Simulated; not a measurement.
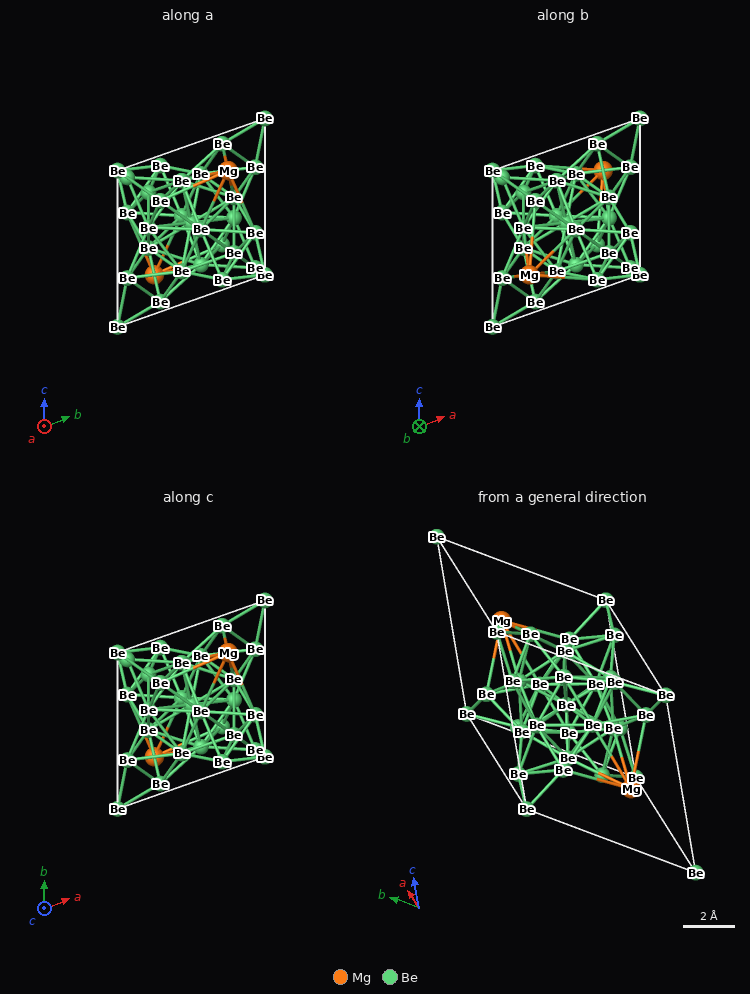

Crystal structure, ball-and-stick style, seen along the a axis, along the b axis, along the c axis and from a general direction. The wireframe shows the unit cell.

The lattice constants are a = 7.14 Å, b = 7.14 Å, c = 7.14 Å, α = 60.00°, β = 60.00°, γ = 60.00°.

Find the formula by counting the atoms in the cell.

MgBe₁₃. The cell holds 2 Mg, 26 Be, counting shared atoms by their share.

State the lattice type.

Face-centred cubic.

How do the bonded atoms link up through the crystal?

The bonds build a three-dimensional framework.

The initial geometry was a structure listed in the Materials Project. Earlier steps of the study may have refined or changed the cell and positions. A calculation with the program used it as input.

Time and hardware: the PBE single point behind this (28 atoms in its input) needed 11 s on one thread of Arm Neoverse V1, with a peak memory of 0.48 GiB. The host was shared, so the time is rough. The program was a development build.
